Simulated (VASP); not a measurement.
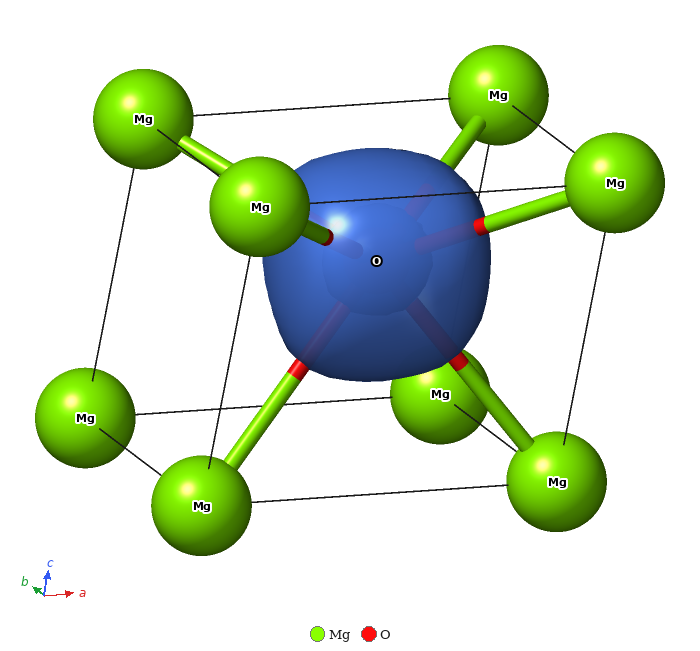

*MgO. Isosurface of the electron localisation function at 0.75 (blue), seen slightly off an axis. Only the valence region is drawn (cores and ρ < 0.01 e/Å³ removed). Sticks mark near contacts.*

Space group P1; a structure from a database of computed crystals, not necessarily the ambient phase; changed on purpose from its base cell (one atom moved).

Theory: Kohn-Sham DFT of a periodic cell, PBE, VASP PAW PBE potentials, recommended (VASP).

Core electrons are frozen (PAW), and the valence fields are smoothed inside the atomic spheres.

Question: Identify the bonds, lone pairs and shells in this picture.

Answer: The ELF exceeds this value in one region wrapped around O (its valence shell), counted in one cell of 2 atoms. Regions shared between cells count once.

Values along some short contacts:
Mg–O (2.13 Å): the ELF peaks at about 0.85 in the valence shell of O, 0.7 Å from its nucleus, and falls to about 0.30 next to Mg (an ionic contact with no shared pair). Mg–O (2.17 Å): the ELF peaks at about 0.85 in the valence shell of O, 0.7 Å from its nucleus, and falls to about 0.20 next to Mg (a closed-shell, largely ionic contact).

Timing: the PBE single point behind this (2 atoms in its input) took 97 s on one MPI rank of Intel Xeon Platinum 8488C (Sapphire Rapids). Command: `mpirun -np 1 vasp_std > vasp.out`. The host was shared with other jobs, which can slow a run.
